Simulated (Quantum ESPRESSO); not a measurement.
# Electronic-structure run of Ti (part 2 of 2)

Ti (Im-3m, 1 atom in the cell); Kohn-Sham DFT of a periodic cell, PBEsol, GBRV 1.5 PBEsol, no spin polarisation (Quantum ESPRESSO 7.5); cutoff 612.26 eV, 11×11×11 k-mesh, fermi-dirac of 0.05 eV. The structure derives from an entry of the Crystallography Open Database.

Geometry of the input (Å; fractional positions):
```
-1.6410  1.6410  1.6410
1.6410  -1.6410  1.6410
1.6410  1.6410  -1.6410
Ti 0.0000  0.0000  0.0000
```

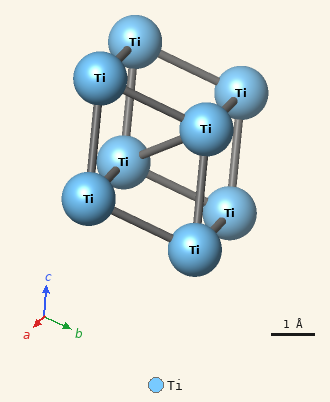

**Figure 1.** The structure as given in the input (ball-and-stick view of the cell of the calculation, seen slightly off an axis). An atom can appear more than once, as a periodic image.

The program's output, continued
```
   -43.5432 -19.5236 -19.5236 -19.5236   6.8468  13.7284  13.7284  13.7284
    15.4692  15.4692  30.0512  30.0512

          k = 0.0787 0.0787 0.0000 (   613 PWs)   bands (ev):

   -43.5333 -19.5771 -19.5401 -19.5239   7.1235  13.6039  13.6879  13.9297
    15.3332  15.4773  29.5777  29.9861

          k = 0.1575 0.1575 0.0000 (   609 PWs)   bands (ev):

   -43.5067 -19.7187 -19.5843 -19.5247   7.9001  13.2868  13.4731  14.5025
    15.1596  15.5131  28.0565  29.3279

          k = 0.2362 0.2362 0.0000 (   609 PWs)   bands (ev):

   -43.4716 -19.9003 -19.6416 -19.5258   8.9848  12.9028  13.1301  15.2158
    15.3443  15.5924  25.7219  28.0293

          k = 0.3149 0.3149 0.0000 (   606 PWs)   bands (ev):

   -43.4392 -20.0635 -19.6937 -19.5269   9.9332  12.5760  13.1545  15.3778
    15.7019  16.2504  23.3020  26.8214

          k = 0.3936 0.3936 0.0000 (   608 PWs)   bands (ev):

   -43.4198 -20.1590 -19.7245 -19.5275  10.3044  12.3920  13.7079  15.4517
    15.7862  16.8803  21.6150  26.1284

          k = 0.1575 0.0787 0.0787 (   609 PWs)   bands (ev):

   -43.5150 -19.6744 -19.5585 -19.5367   7.6523  13.4315  13.4900  14.3451
    15.1379  15.5351  28.7508  29.4495

          k = 0.2362 0.1575 0.0787 (   615 PWs)   bands (ev):

   -43.4842 -19.8282 -19.6118 -19.5427   8.6033  13.0752  13.1669  15.0365
    15.1030  15.6383  26.9904  28.1901

          k = 0.3149 0.2362 0.0787 (   608 PWs)   bands (ev):

   -43.4504 -19.9895 -19.6761 -19.5452   9.6894  12.7071  12.9194  15.1911
    15.7351  16.0302  24.5305  26.9917

          k = 0.3936 0.3149 0.0787 (   610 PWs)   bands (ev):

   -43.4245 -20.1098 -19.7258 -19.5467  10.3661  12.4669  13.1684  15.3721
    15.8461  16.8970  22.3162  26.1094

          k = 0.4724 0.3936 0.0787 (   608 PWs)   bands (ev):

   -43.4148 -20.1542 -19.7443 -19.5472  10.5085  12.3818  13.5115  15.4101
    15.9389  17.2952  21.3244  25.7815

          k = 0.3149 0.1575 0.1575 (   612 PWs)   bands (ev):

   -43.4546 -19.9500 -19.6665 -19.5674   9.6152  12.6839  12.8923  15.0375
    15.7615  16.0313  25.8503  26.0582

          k = 0.3936 0.2362 0.1575 (   610 PWs)   bands (ev):

   -43.4273 -20.0464 -19.7422 -19.5780  10.5698  12.3833  12.7692  15.2114
    15.8501  17.0988  23.4769  24.9836

          k = 0.4724 0.3149 0.1575 (   606 PWs)   bands (ev):

   -43.4110 -20.0978 -19.7948 -19.5820  10.9538  12.3631  12.8833  15.3732
    15.9380  18.0651  21.5635  24.3672

          k = 0.4724 0.2362 0.2362 (   604 PWs)   bands (ev):

   -43.4096 -20.0503 -19.8394 -19.5962  11.3423  12.1283  12.6469  15.3867
    15.8558  18.4449  22.6237  22.6656

          k = 0.5511 0.3149 0.2362 (   601 PWs)   bands (ev):

   -43.4030 -20.0286 -19.9005 -19.6012  11.5887  12.2410  12.4483  15.5365
    15.8246  19.5716  21.1185  22.3067

          k = 0.1575 0.1575 0.1575 (   616 PWs)   bands (ev):

   -43.4919 -19.8058 -19.5627 -19.5627   8.3883  13.0929  13.0929  15.0837
    15.3759  15.3759  27.9050  27.9050

          k = 0.2362 0.2362 0.1575 (   611 PWs)   bands (ev):

   -43.4615 -19.9423 -19.6301 -19.5683   9.4477  12.7051  12.7370  15.3613
    15.5771  16.0273  25.8163  26.8446

          k = 0.3149 0.3149 0.1575 (   613 PWs)   bands (ev):

   -43.4335 -20.0515 -19.7062 -19.5734  10.4159  12.4155  12.6882  15.4676
    15.7227  17.0357  23.3736  25.9074

          k = 0.3936 0.3936 0.1575 (   609 PWs)   bands (ev):

   -43.4167 -20.1112 -19.7557 -19.5765  10.7701  12.2631  13.1441  15.5516
    15.8045  17.8351  21.5501  25.3637

          k =-0.0000-0.0000 0.1575 (   607 PWs)   bands (ev):

   -43.5236 -19.5951 -19.5569 -19.5569   7.3934  13.6878  13.6878  13.9319
    15.0024  15.6362  29.0830  30.4095

          k = 0.3149 0.2362 0.2362 (   610 PWs)   bands (ev):

   -43.4368 -20.0217 -19.6840 -19.6068  10.4929  12.3512  12.4662  15.4744
    15.7139  17.1214  24.7222  24.8756

          k = 0.3936 0.3149 0.2362 (   606 PWs)   bands (ev):

   -43.4179 -20.0524 -19.7690 -19.6221  11.2050  12.1986  12.5213  15.5868
    15.8097  18.2544  22.4456  24.0152

          k = 0.4724 0.3936 0.2362 (   604 PWs)   bands (ev):

   -43.4108 -20.0539 -19.8120 -19.6263  11.3101  12.1647  12.7776  15.6458
    15.8371  18.9923  21.1901  23.7070

          k = 0.0000-0.0787 0.2362 (   609 PWs)   bands (ev):

   -43.4976 -19.7208 -19.6017 -19.5662   8.1499  13.4541  13.5365  14.4447
    14.6606  15.7640  28.0804  29.4130

          k = 0.4724 0.3149 0.3149 (   606 PWs)   bands (ev):

   -43.4086 -19.9940 -19.8695 -19.6474  11.6958  12.1597  12.4141  15.7052
    15.8167  19.6994  21.6758  22.0010

          k =-0.0000-0.1575 0.3149 (   610 PWs)   bands (ev):

   -43.4634 -19.8946 -19.6598 -19.5658   9.2065  13.0977  13.1035  14.7605
    15.2886  15.8663  25.8822  28.0023

          k = 0.0787-0.0787 0.3149 (   606 PWs)   bands (ev):

   -43.4682 -19.8384 -19.6532 -19.5952   9.0397  13.1736  13.3747  14.4470
    15.0316  15.9291  27.1309  27.5961

          k =-0.0000-0.2362 0.3936 (   606 PWs)   bands (ev):

   -43.4317 -20.0517 -19.7128 -19.5647  10.1430  12.7888  12.9129  15.0610
    16.0267  16.2068  23.4054  26.9667

          k = 0.0787-0.1575 0.3936 (   603 PWs)   bands (ev):

   -43.4360 -19.9779 -19.7197 -19.6013  10.0631  12.6649  13.1554  14.6872
    15.7929  16.2301  24.8010  26.3439

          k =-0.0000-0.3149 0.4724 (   607 PWs)   bands (ev):

   -43.4128 -20.1437 -19.7440 -19.5640  10.5149  12.6138  13.1831  15.1627
    16.4091  16.8498  21.6109  26.3811

          k = 0.0787-0.2362 0.4724 (   609 PWs)   bands (ev):

   -43.4113 -20.0848 -19.7724 -19.6014  10.7421  12.5308  12.9397  14.9623
    16.1665  17.1468  22.4436  25.5315

          k = 0.1575-0.1575 0.4724 (   606 PWs)   bands (ev):

   -43.4108 -20.0390 -19.8064 -19.6162  10.9341  12.2009  13.0670  14.9102
    15.9227  17.3507  23.7533  23.9208

          k =-0.7873-0.3149-0.3149 (   601 PWs)   bands (ev):

   -43.4021 -20.1244 -19.7921 -19.6010  10.8864  12.7433  12.7508  15.0003
    16.4341  17.7566  21.2658  25.1954

          k =-0.7086-0.2362-0.3149 (   601 PWs)   bands (ev):

   -43.3957 -20.0630 -19.8752 -19.6195  11.4166  12.1762  12.7280  15.1953
    16.0417  18.7274  21.6629  23.1767

          k =-0.6298-0.2362-0.2362 (   607 PWs)   bands (ev):

   -43.3899 -19.9857 -19.9857 -19.6234  12.0226  12.0226  12.2476  15.6845
    15.6845  20.6060  20.6060  21.7507

          k = 0.3149 0.3149 0.3149 (   610 PWs)   bands (ev):

   -43.4204 -20.0321 -19.7000 -19.7000  11.4525  12.1656  12.1656  15.7291
    15.7291  18.3317  23.8986  24.0530

          k = 0.3936 0.3936 0.3149 (   605 PWs)   bands (ev):

   -43.4107 -19.9919 -19.8025 -19.7096  11.7827  12.0895  12.3803  15.7730
    15.8347  19.5952  21.7599  23.4397

          k = 0.0000 0.0000 0.3149 (   603 PWs)   bands (ev):

   -43.4733 -19.7545 -19.6482 -19.6482   8.8417  13.7404  13.7404  13.8378
    14.4976  15.9856  28.0023  29.5462

          k = 0.4724 0.3936 0.3936 (   610 PWs)   bands (ev):

   -43.4081 -19.8874 -19.8874 -19.7522  11.9754  12.2169  12.2169  15.8407
    15.8407  21.1821  21.1821  21.7521

          k =-0.0000-0.0787 0.3936 (   604 PWs)   bands (ev):

   -43.4412 -19.8828 -19.7086 -19.6684   9.7889  12.9801  13.6252  14.1665
    15.1779  16.1550  26.3722  27.8619

          k =-0.0000-0.1575 0.4724 (   607 PWs)   bands (ev):

   -43.4116 -20.0202 -19.7635 -19.6647  10.6398  12.4208  13.3971  14.5731
    16.0964  16.5771  23.7303  27.0179

          k = 0.0787-0.0787 0.4724 (   606 PWs)   bands (ev):

   -43.4117 -19.9674 -19.7812 -19.6965  10.6088  12.3724  13.6967  14.4198
    15.7302  16.5878  25.2619  25.4205

          k =-0.0000-0.2362 0.5511 (   611 PWs)   bands (ev):

   -43.3939 -20.1024 -19.7959 -19.6607  10.9955  12.3297  13.2555  14.6466
    16.7689  17.5213  21.6253  26.1401

          k = 0.0787-0.1575 0.5511 (   606 PWs)   bands (ev):

   -43.3891 -20.0442 -19.8436 -19.6969  11.1926  11.9637  13.4800  14.7962
    16.2288  17.7511  22.7410  24.4277

          k =-0.7873-0.2362-0.2362 (   602 PWs)   bands (ev):

   -43.3806 -20.0741 -19.8669 -19.6953  11.3162  11.9462  13.3316  14.8831
    16.5336  18.8326  21.1838  24.0174

          k =-0.7086-0.1575-0.2362 (   602 PWs)   bands (ev):

   -43.3757 -20.0263 -19.9387 -19.7001  11.6072  11.6702  13.1702  15.4519
    16.0892  19.5372  21.8661  22.1440

          k =-0.0000-0.0000 0.4724 (   611 PWs)   bands (ev):

   -43.4121 -19.8958 -19.7718 -19.7718  10.4868  12.4850  14.1866  14.1866
    15.2863  16.4370  26.6927  26.6927

          k =-0.0000-0.0787 0.5511 (   604 PWs)   bands (ev):

   -43.3851 -19.9807 -19.8293 -19.7915  11.0164  11.8884  14.2945  14.5724
    15.9842  17.1384  24.1502  25.2497

          k =-0.0000-0.1575 0.6298 (   613 PWs)   bands (ev):

   -43.3691 -20.0480 -19.8633 -19.7853  11.2364  11.5907  14.2424  14.6976
    16.6648  18.5904  21.7096  24.2937

          k = 0.0787-0.0787 0.6298 (   613 PWs)   bands (ev):

   -43.3648 -20.0083 -19.9027 -19.8081  11.2085  11.4540  14.3281  15.2422
    16.2980  18.4559  23.0319  23.0692

          k =-0.7873-0.1575-0.1575 (   615 PWs)   bands (ev):

   -43.3572 -20.0189 -19.9377 -19.8059  11.2417  11.3129  14.2593  15.5613
    16.4684  20.0206  21.1342  22.5530

          k =-0.0000-0.0000 0.6298 (   614 PWs)   bands (ev):

   -43.3607 -19.9608 -19.8892 -19.8892  11.0556  11.3828  15.1585  15.1585
    16.0662  17.9615  23.6664  23.6664

          k =-0.0000-0.0787 0.7086 (   621 PWs)   bands (ev):

   -43.3462 -19.9977 -19.9244 -19.8975  11.0033  11.0671  15.4172  15.5541
    16.5730  19.4877  21.7680  22.5877

          k =-0.7873-0.0787-0.0787 (   619 PWs)   bands (ev):

   -43.3392 -19.9764 -19.9764 -19.9039  10.9154  10.9154  15.5009  16.3939
    16.3939  20.9703  20.9703  21.3798

          k =-0.0000-0.0000 0.7873 (   606 PWs)   bands (ev):

   -43.3325 -19.9704 -19.9605 -19.9605  10.7690  10.7804  16.3638  16.3638
    16.5583  20.4032  21.3536  21.3536

     the Fermi energy is    12.7448 ev

!    total energy              =    -119.13637200 Ry
     estimated scf accuracy    <          7.2E-11 Ry
     smearing contrib. (-TS)   =      -0.00165563 Ry
     internal energy E=F+TS    =    -119.13471637 Ry

     The total energy is F=E-TS. E is the sum of the following terms:
     one-electron contribution =     -41.23100743 Ry
     hartree contribution      =      24.44571491 Ry
     xc contribution           =     -17.85365464 Ry
     ewald contribution        =     -84.49576921 Ry

     convergence has been achieved in   8 iterations

     negative rho (up, down):  4.040E-04 0.000E+00

     Forces acting on atoms (cartesian axes, Ry/au):

     atom    1 type  1   force =     0.00000000    0.00000000    0.00000000

     Total force =     0.000000     Total SCF correction =     0.000000

     Computing stress (Cartesian axis) and pressure

     negative rho (up, down):  4.040E-04 0.000E+00
          total   stress  (Ry/bohr**3)                   (kbar)     P=      -67.94
  -0.00046181   0.00000000   0.00000000          -67.94        0.00        0.00
   0.00000000  -0.00046181   0.00000000            0.00      -67.94        0.00
   0.00000000   0.00000000  -0.00046181            0.00        0.00      -67.94

=------------------------------------------------------------------------------=
   JOB DONE.
=------------------------------------------------------------------------------=
```

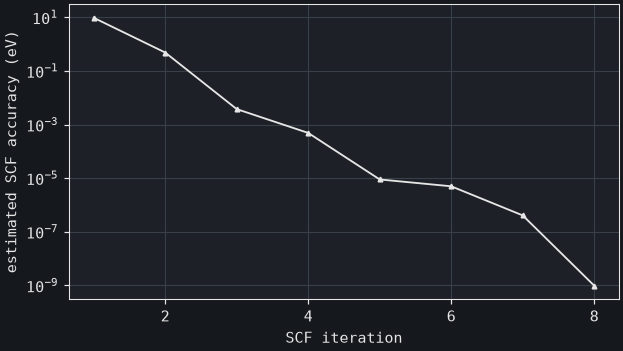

**Figure 2.** Convergence of the self-consistent field: estimated SCF accuracy against the iteration. The field takes 8 iterations in all.

Summary

| quantity | value |
| --- | --- |
| outcome | converged |
| space group (tolerance 0.01 Å) | Im-3m (229) |
| electrons treated | 12 |
| free energy | −1620.9329 eV |
| Fermi energy | 12.745 eV |
| gap on the k-point mesh | none (metallic) |
| pressure | −6.79 GPa |
| largest force (length of the vector) | under 0.001 eV/Å |
| wall time | 8.2 s |
| peak memory | 0.09 GiB |

Remarks

Notes on the run: negative rho. The cell is under a tension of 6.8 GPa at this level, so it is not at its volume of zero pressure.

Hardware used: one thread of Arm Neoverse V2. The host was shared with other jobs.
